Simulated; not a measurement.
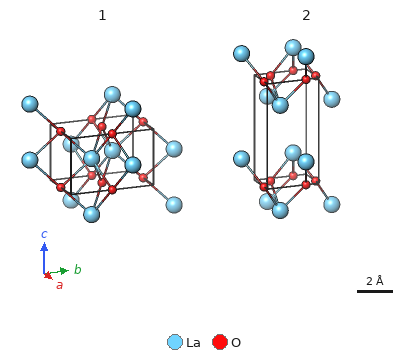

Two geometries of a crystal of La₂O₃ (set up in P321) (coarse preliminary run), drawn at one scale. One is the start of a relaxation, the other its converged end. Style: ball-and-stick. Shown: the cell of the calculation, slightly off an axis.

Theory: DFT PBEsol, scalar-relativistic, plane waves, PAW. (plane-wave cutoff 420 eV; k-point mesh 6 × 6 × 4; occupations gaussian; smearing width 0.1 eV; no spin polarisation; cell and atoms relaxed; force threshold 0.05 eV/Å; at most 80 steps)

### Which one is relaxed?

Structure 1 is the relaxed one. After 26 accepted moves (30 points after the start) the energy has fallen by 13.049 eV per cell of the calculation. The largest force component goes from 7.5 to 0.00058 eV/Å. Pressure: 36.31 GPa at the start and 0.22 GPa at the end. The line search rejected the trial step at point 11 of the run, counted from 0. The SCF was repeated 3 times at an unchanged geometry on a basis and grid sized afresh for the cell, which shifted the energy by 1.750 eV per cell of the calculation at most. The largest moves relative to the cell, 1.57 Å, are those of O atoms. By element the largest moves are O 1.57 Å, La 0.81 Å. The volume changes by +36.2 %, with a = b 3.930 → 6.285 Å (+59.9 %), c 6.120 → 3.258 Å (−46.8 %). Some distances before and after: O–O 1.702 → 5.443 Å, La–La 6.120 → 3.258 Å, La–O 4.829 → 2.439 Å, La–O 2.143 → 2.438 Å. New near contacts form: La–O (4.83 → 2.44 Å). Among the angles between lasting bonds that change: La–O–La 125.4° → 180.0°, O–La–O 74.7° → 80.2°. The space group (tolerance 0.01 Å) goes from P321 (No. 150) to P6/mmm (No. 191). Cost: 43 s on 4 threads of Intel(R) Xeon(R) Platinum 8375C CPU @ 2.90GHz (Ice Lake), with other jobs on the host, peak memory 0.5 GiB.
